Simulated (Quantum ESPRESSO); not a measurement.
**Single-point calculation of Ge**

- system: Ge (I4₁/amd, 2 atoms in the cell)
- method: Kohn-Sham DFT of a periodic cell, r2SCAN, SG15 PBE 1.2, no spin polarisation (Quantum ESPRESSO 7.5)

The structure derives from a Materials Project entry.

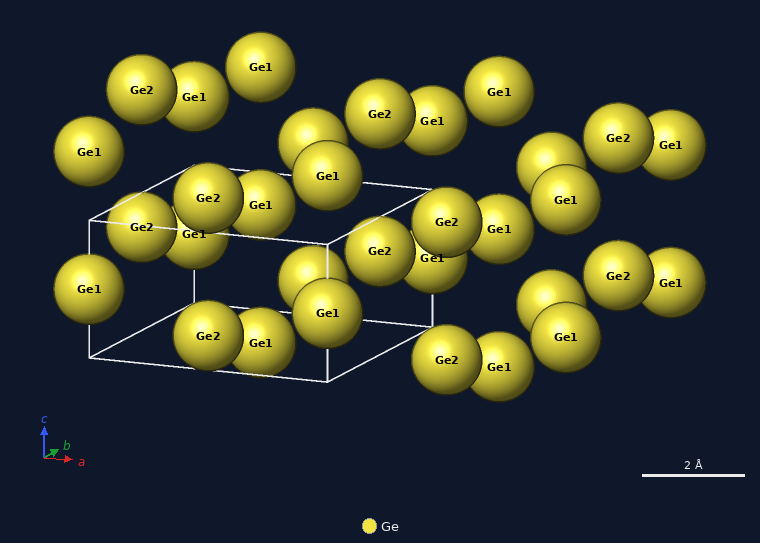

Fig. 1: The structure (spheres-only view of the cell 2 times as large as that of the calculation, set on its symmetry axes, repeated 2 × 1 × 2, seen slightly off an axis; atoms are numbered from 1 in the order of the input). An atom can appear more than once, as a periodic image.

**Summary**

- outcome: converged
- space group (tolerance 0.01 Å): I4₁/amd (141)
- electrons treated: 28
- free energy: −3827.3439 eV
- Fermi energy: 14.119 eV
- gap on the k-point mesh: none (metallic)
- pressure: −1.66 GPa
- largest force (length of the vector): under 0.001 eV/Å
- hardware: 2 threads of Arm Neoverse V2, 24 GiB of memory available, shared host
- wall time: 3.8 min (CPU time 7.6 min)
- peak memory: 0.26 GiB

**Remarks**

Further notes kept with the run: potentials made for another functional. Notes on the run: SCF correction compared to forces is large. Points of doubt noted for this run: coarse mesh; potentials made for another functional.

**Input**
```
&CONTROL
  calculation = 'scf'
  prefix = 'pwscf'
  outdir = './tmp'
  pseudo_dir = './pseudo'
  tprnfor = .true.
  tstress = .true.
  disk_io = 'nowf'
/
&SYSTEM
  ibrav = 0
  nat = 2
  ntyp = 1
  ecutwfc = 70
  nbnd = 21
  input_dft = 'r2scan'
  occupations = 'smearing'
  smearing = 'fd'
  degauss = 0.00367493
  nosym = .true.
  nr1 = 48
  nr2 = 48
  nr3 = 48
/
&ELECTRONS
  conv_thr = 1d-08
  electron_maxstep = 120
  mixing_beta = 0.5
/
ATOMIC_SPECIES
Ge    72.6300 Ge_ONCV_PBE-1.2.upf
CELL_PARAMETERS angstrom
  -2.5744897190    2.5744897190    1.3974126432
   2.5744897190   -2.5744897190    1.3974126432
   2.5744897190    2.5744897190   -1.3974126432
ATOMIC_POSITIONS crystal
Ge     0.5000000000    0.5000000000    0.0000000000
Ge     0.2500000000    0.7500000000    0.5000000000
K_POINTS automatic
6 6 6 0 0 0
```

Launch command:
```bash
OMP_NUM_THREADS=1 mpirun -n 2 pw.x -nk 2 -in pw.in > pw.out
```

**Log**
```
This program is part of the open-source Quantum ESPRESSO suite
     for quantum simulation of materials; please cite
         "P. Giannozzi et al., J. Phys.:Condens. Matter 21 395502 (2009);
         "P. Giannozzi et al., J. Phys.:Condens. Matter 29 465901 (2017);
         "P. Giannozzi et al., J. Chem. Phys. 152 154105 (2020);
          URL
     in publications or presentations arising from this work. More details at

     IMPORTANT: XC functional enforced from input :
     Exchange-correlation= R2SCAN
                           (   0   0   0   0   0 497 498)
     Any further DFT definition will be discarded
     Please, verify this is what you really want

     K-points division:     npool     =       2
     Subspace diagonalization in iterative solution of the eigenvalue problem:
     a serial algorithm will be used

     G-vector sticks info
     --------------------
     sticks:   dense  smooth     PW     G-vecs:    dense   smooth      PW
     Sum         807     807    285                19807    19807    4093

     Using Slab Decomposition

     bravais-lattice index     =            0
     lattice parameter (alat)  =       7.3696  a.u.
     unit-cell volume          =     250.0136 (a.u.)^3
     number of atoms/cell      =            2
     number of atomic types    =            1
     number of electrons       =        28.00
     number of Kohn-Sham states=           21
     kinetic-energy cutoff     =      70.0000  Ry
     charge density cutoff     =     280.0000  Ry
     scf convergence threshold =      1.0E-08
     mixing beta               =       0.5000
     number of iterations used =            8  plain     mixing
     Exchange-correlation= R2SCAN
                           (   0   0   0   0   0 497 498)

     celldm(1)=   7.369631  celldm(2)=   0.000000  celldm(3)=   0.000000
     celldm(4)=   0.000000  celldm(5)=   0.000000  celldm(6)=   0.000000

     crystal axes: (cart. coord. in units of alat)
               a(1) = (  -0.660153   0.660153   0.358326 )
               a(2) = (   0.660153  -0.660153   0.358326 )
               a(3) = (   0.660153   0.660153  -0.358326 )

     reciprocal axes: (cart. coord. in units 2 pi/alat)
               b(1) = (  0.000000  0.757401  1.395379 )
               b(2) = (  0.757401  0.000000  1.395379 )
               b(3) = (  0.757401  0.757401  0.000000 )

     PseudoPot. # 1 for Ge read from file:
     Ge_ONCV_PBE-1.2.upf
     Pseudo is Norm-conserving, Zval = 14.0
     Generated using ONCVPSP code by D. R. Hamann
     Using radial grid of  602 points,  6 beta functions with:
                l(1) =   0
                l(2) =   0
                l(3) =   1
                l(4) =   1
                l(5) =   2
                l(6) =   2

     atomic species   valence    mass     pseudopotential
     Ge               14.00    72.63000     Ge( 1.00)

     No symmetry found

   Cartesian axes

     site n.     atom                  positions (alat units)
         1        Ge     tau(   1) = (   0.0000000   0.0000000   0.3583256  )
         2        Ge     tau(   2) = (   0.6601526   0.0000000   0.1791628  )

     number of k points=   112  Fermi-Dirac smearing, width (Ry)=  0.0037

     Number of k-points >= 100: set verbosity='high' to print them.

     Dense  grid:    19807 G-vectors     FFT dimensions: (  48,  48,  48)

     WARNING: libxc functional with ID  497 depends
      on external parameters: check the user_guide of
      QE if you need to modify them or to check their
      default values.

     WARNING: libxc functional with ID  498 depends
      on external parameters: check the user_guide of
      QE if you need to modify them or to check their
      default values.

     Initial potential from superposition of free atoms

     starting charge      27.8924, renormalised to      28.0000
     Starting wfcs are random

     Self-consistent Calculation

     iteration #  1     ecut=    70.00 Ry     beta= 0.50
     Davidson diagonalization with overlap
     ethr =  1.00E-02,  avg # of iterations =  9.2

     total energy              =    -281.03427842 Ry
     estimated scf accuracy    <      95.88196700 Ry

     iteration #  2     ecut=    70.00 Ry     beta= 0.50
     Davidson diagonalization with overlap
     ethr =  1.00E-02,  avg # of iterations =  1.0

     total energy              =    -281.28667365 Ry
     estimated scf accuracy    <      28.77961543 Ry

     iteration #  3     ecut=    70.00 Ry     beta= 0.50
     Davidson diagonalization with overlap
     ethr =  1.00E-02,  avg # of iterations =  1.0

     total energy              =    -281.30293288 Ry
     estimated scf accuracy    <       0.18885245 Ry

     iteration #  4     ecut=    70.00 Ry     beta= 0.50
     Davidson diagonalization with overlap
     ethr =  6.74E-04,  avg # of iterations =  1.2

     total energy              =    -281.30411531 Ry
     estimated scf accuracy    <       0.00634995 Ry

     iteration #  5     ecut=    70.00 Ry     beta= 0.50
     Davidson diagonalization with overlap
     ethr =  2.27E-05,  avg # of iterations =  5.6

     total energy              =    -281.30454560 Ry
     estimated scf accuracy    <       0.00022061 Ry

     iteration #  6     ecut=    70.00 Ry     beta= 0.50
     Davidson diagonalization with overlap
     ethr =  7.88E-07,  avg # of iterations =  3.1

     total energy              =    -281.30458745 Ry
     estimated scf accuracy    <       0.00026367 Ry

     iteration #  7     ecut=    70.00 Ry     beta= 0.50
     Davidson diagonalization with overlap
     ethr =  7.88E-07,  avg # of iterations =  1.0

     total energy              =    -281.30458882 Ry
     estimated scf accuracy    <       0.00000252 Ry

     iteration #  8     ecut=    70.00 Ry     beta= 0.50
     Davidson diagonalization with overlap
     ethr =  8.99E-09,  avg # of iterations =  1.9

     total energy              =    -281.30458897 Ry
     estimated scf accuracy    <       0.00000389 Ry

     iteration #  9     ecut=    70.00 Ry     beta= 0.50
     Davidson diagonalization with overlap
     ethr =  8.99E-09,  avg # of iterations =  1.0

     total energy              =    -281.30458899 Ry
     estimated scf accuracy    <       0.00000021 Ry

     iteration # 10     ecut=    70.00 Ry     beta= 0.50
     Davidson diagonalization with overlap
     ethr =  7.35E-10,  avg # of iterations =  1.3

     End of self-consistent calculation

     Number of k-points >= 100: set verbosity='high' to print the bands.

     the Fermi energy is    14.1191 ev

!    total energy              =    -281.30458900 Ry
     estimated scf accuracy    <          1.6E-09 Ry
     smearing contrib. (-TS)   =      -0.00047007 Ry
     internal energy E=F+TS    =    -281.30411893 Ry

     The total energy is F=E-TS. E is the sum of the following terms:
     one-electron contribution =     -83.50333633 Ry
     hartree contribution      =      59.37961079 Ry
     xc contribution           =     -33.09752429 Ry
     ewald contribution        =    -224.08286910 Ry

     convergence has been achieved in  10 iterations

     Forces acting on atoms (cartesian axes, Ry/au):

     atom    1 type  1   force =     0.00000473   -0.00000423    0.00000047
     atom    2 type  1   force =    -0.00000473    0.00000423   -0.00000047

     Total force =     0.000009     Total SCF correction =     0.000015
     SCF correction compared to forces is large: reduce conv_thr to get better values

     Computing stress (Cartesian axis) and pressure

          total   stress  (Ry/bohr**3)                   (kbar)     P=      -16.63
  -0.00009588  -0.00000001  -0.00000000          -14.10       -0.00       -0.00
  -0.00000001  -0.00009589  -0.00000000           -0.00      -14.11       -0.00
  -0.00000000  -0.00000000  -0.00014740           -0.00       -0.00      -21.68

=------------------------------------------------------------------------------=
   JOB DONE.
=------------------------------------------------------------------------------=
```

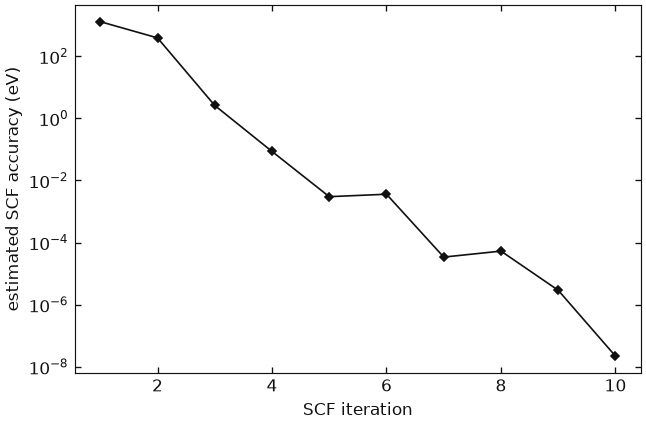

Fig. 2: Convergence of the self-consistent field: estimated SCF accuracy against the iteration. The field takes 10 iterations in all.
